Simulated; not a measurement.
**CsAsF6: density, localisation and related maps**

Input file:

```
crystal:
  lattice:
    - [4.0326983381, 2.3282794711, 2.7235610796]
    - [-4.0326983381, 2.3282794711, 2.7235610796]
    - [0.0, -4.6565589422, 2.7235610796]
  atoms:
    - { symbol: Cs, position: [0.5, 0.5, 0.5] }
    - { symbol: As, position: [0.0, 0.0, 0.0] }
    - { symbol: F, position: [0.2217029713, 0.2361569615, 0.9203954507] }
    - { symbol: F, position: [0.2361569615, 0.9203954507, 0.2217029713] }
    - { symbol: F, position: [0.0796045493, 0.7782970287, 0.7638430385] }
    - { symbol: F, position: [0.7638430385, 0.0796045493, 0.7782970287] }
    - { symbol: F, position: [0.7782970287, 0.7638430385, 0.0796045493] }
    - { symbol: F, position: [0.9203954507, 0.2217029713, 0.2361569615] }
kpoints:
  mp_grid: { grid: [4, 4, 4] }
hamiltonian:
  xc: r2scan
scf:
  occupations: { method: fermi_dirac, width: 0.02 }
relax:
  f_tol: 0.005
  cell: {}
output:
  write_density: true
  write_potential: true
  elf: true
  volumetric_format: npy
```

Run with:

```sh
dft run input.yaml --threads 4 --pin off --max-ram 5529MiB --backend cpu --events-out ev --progress --plain --runs-dir out
```

Below, planes, directions and counts refer to the conventional cell (a = 7.70 Å, b = 7.70 Å, c = 7.91 Å, α = 90.00°, β = 90.00°, γ = 120.00°).

The fields are those of the run's last geometry, not of the input's.

Space group R-3; a structure from a database of computed crystals, not necessarily the ambient phase; started from the database structure prototype, which need not be the ambient phase.

Method: DFT, r2SCAN, plane waves, PAW.

Core electrons are frozen (PAW), and the valence fields are smoothed inside the atomic spheres.

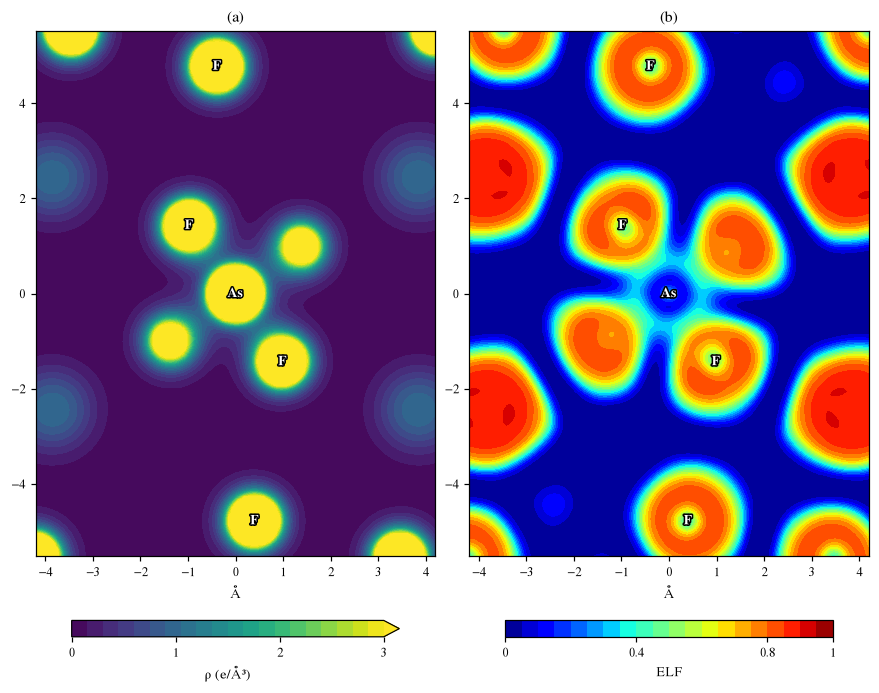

Figure 1. (a) valence charge density (pseudo); (b) ELF on the (101̄) plane of the conventional cell.

> Describe what can be read from this map.

The plane passes through As and F nuclei.
Atoms just off the plane (Cs, 0.8 Å away and F, 0.4 Å away) can leave unmarked features too.
As–F (1.74 Å): the density is about 1.1 e/Å³ at the midpoint; the ELF peaks at about 0.75 in the valence shell of F, 0.6 Å from its nucleus, and is about 0.55 at the midpoint.
Between the atoms the lowest density in this plane is 0.007 e/Å³.

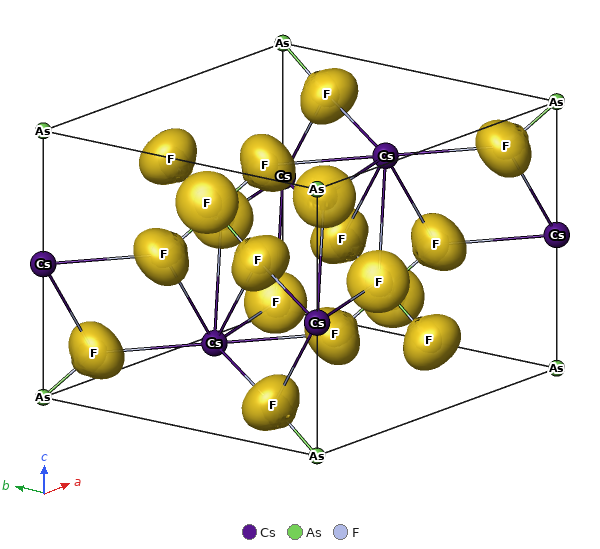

Figure 2. Isosurface of the electron localisation function at 0.75 (yellow), seen at an oblique angle. Core shells and regions of very low density are left out. Sticks mark near contacts.

> Where are the electrons localised?

The surface consists of 18 regions wrapped around F (the valence shell of each), counted in one cell of 24 atoms. Any copies at cell faces, edges or corners count once. Profiles from the grid: Cs–F (3.12 Å): the ELF is about 0.15 at the midpoint and 0 at its lowest between the atoms; a largely ionic contact.

> Does the calculation make it a metal, or give it a gap?

It is gapped, with a Kohn–Sham gap of 6.8 eV on the k-point mesh (the band edges may lie off the mesh, which would make the gap smaller).

Time and hardware: the r2SCAN relaxation behind this (8 atoms in its input) took 48 s of wall time on 4 threads of Arm Neoverse V1, with a peak memory of 0.8 GiB. The host was shared with other jobs. The program was a development build.
